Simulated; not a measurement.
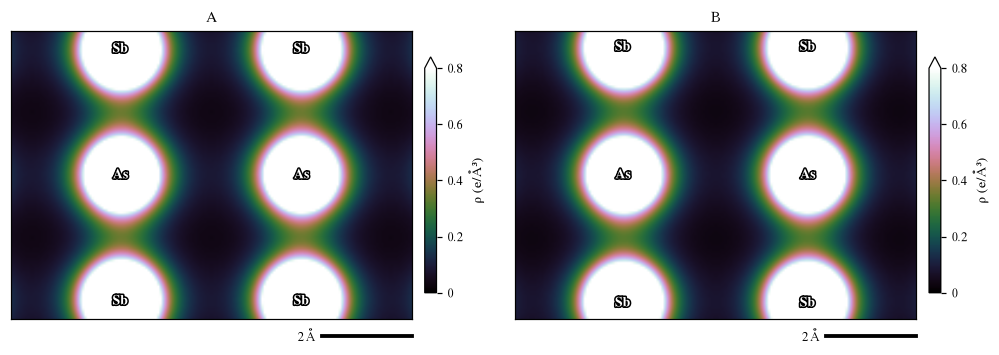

SbAs. The valence charge density (pseudo) of two cells that differ in size and shape, on the (011̄) plane of each (indices in the axes of the calculation cell), at one length scale and on one colour scale: B has 23.8 Å³ an atom and A 22.5.

These are results of DFT PBEsol, scalar-relativistic, plane waves, PAW, not measurements.

In a PAW calculation such maps are meaningful between the atoms, not at the nuclei.

> What changes from the larger cell to the smaller?

From the larger cell to the smaller, Sb–As goes from 2.84 to 2.80 Å, and the density at its midpoint from 0.32 to 0.35 e/Å³; the pressure goes from 0.7 to 5 GPa.

Of two timed runs behind this (PBEsol single point), the shorter took 21 s of wall time and the longer 22 s, on one thread of Intel Xeon 6975P-C (Granite Rapids). Shared hosts; development build.
